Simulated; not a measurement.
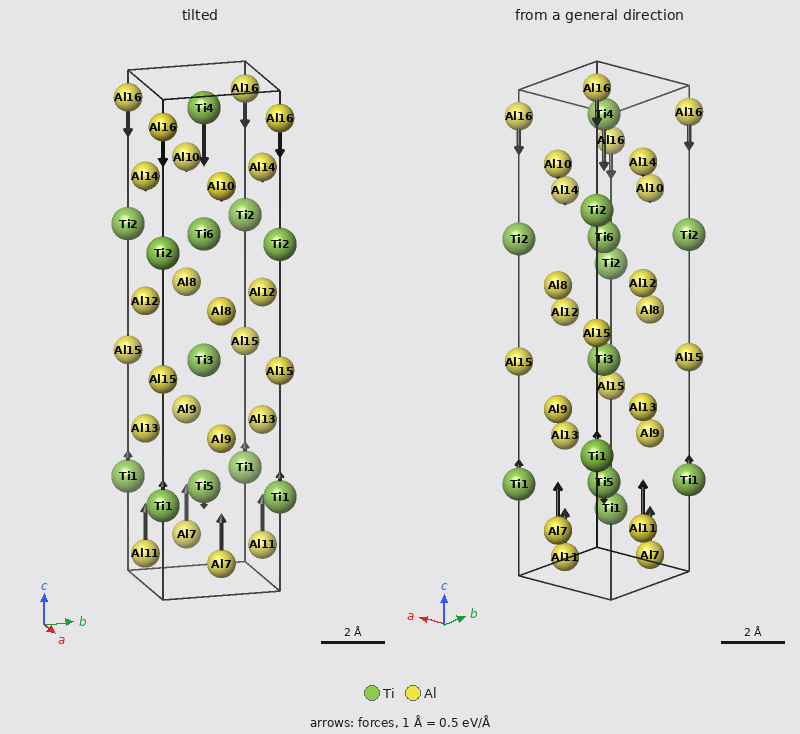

View slightly off an axis and from a general direction, drawn as a spheres-only model. The edges of the simulation cell are marked. The arrows are the computed forces on the atoms.

System: Ti$_{3}$Al$_{5}$. Level of theory and settings: unnamed code, DFT PBEsol, scalar-relativistic, plane waves, PAW, a 420 eV plane-wave basis, k-grid 10×10×3, Gaussian smearing of 0.15 eV, no spin polarisation.

> Are the forces small enough to call this converged?

No. The atoms still feel forces of up to about 0.72 eV/Å, far above a usual threshold of 0.01 to 0.03 eV/Å.

The cell started as a structure listed in the Materials Project. The crystal was then opened or pressed together across a cut. The program was used for an electronic-structure calculation on it.

Cost: the PBEsol single point behind this (16 atoms in its input) took 25 s of wall time on 2 threads of Arm Neoverse V2, with a peak memory of 0.81 GiB. The host was shared, so the time is rough. The program was a development build.
